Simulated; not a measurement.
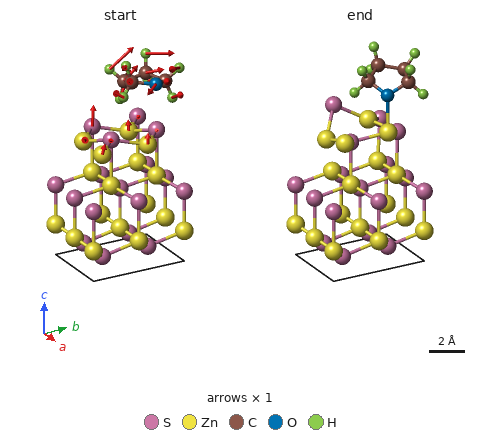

The structure of a slab of composition Zn12H8C4S12O (cut from the F-43m phase) before (left) and after (right) a constrained relaxation, at one scale. The red arrows give the displacements, at their true length.

A ball-and-stick model of the cell of the calculation, outlined in the plane, without the vacuum (origin shifted), seen slightly off an axis.

Case: 1 THF a cell, flat, over a hollow S-Zn site. The slab is the (1 1 1) face of ZnS with THF on it. 12 atoms are held fixed.

Level of theory: DFT PBE+D3(BJ), scalar-relativistic, plane waves, PAW. Set-up: plane-wave cutoff 420 eV; k-point mesh 3 × 3 × 1; occupations gaussian; smearing width 0.05 eV; no spin polarisation; dipole correction; atoms relaxed in a fixed cell; force threshold 0.04 eV/Å; at most 100 steps.

> What changed between the two?

The atom that moves furthest is an H atom (2.03 Å at 44° to the normal (+c side)). By element the largest moves are H 2.03 Å, C 1.26 Å, S 1.25 Å, O 0.87 Å, Zn 0.72 Å. The lattice vectors keep their values. Near-neighbour distances that change, for instance: O–Zn 3.628 → 2.199 Å, S–Zn 2.693 → 3.859 Å, S–Zn 2.693 → 2.456 Å, S–Zn 2.233 → 2.439 Å. New near contacts form, among them: O–Zn (3.63 → 2.20 Å). Near contacts open, among them: S–Zn (2.69 → 3.86 Å). Among the angles between lasting bonds that change: Zn–S–Zn 116.7° → 90.5°, Zn–S–Zn 116.7° → 91.4°, Zn–S–Zn 79.4° → 102.4°. Over 29 accepted moves (30 points after the start) the energy falls by 1.015 eV per cell of the calculation. The largest force component left free by the constraints goes from 1.7 to 0.012 eV/Å. 1 step only repeated the SCF at the same geometry.

Limits of the set-up: the periodic images lie only 7.6 Å apart, so the values are limited by the cell's size.

Run time: the PBE+D3(BJ) relaxation behind this (37 atoms in its input) needed 20 min of wall time on 4 threads of Intel Xeon Platinum 8375C (Ice Lake), with a peak memory of 4.4 GiB. Command: `dft run input.yaml --threads 4 --pin off --max-ram 10240MiB --backend cpu --events-out ev --progress --plain --runs-dir out`. The host was shared with other jobs. The program was a development build.
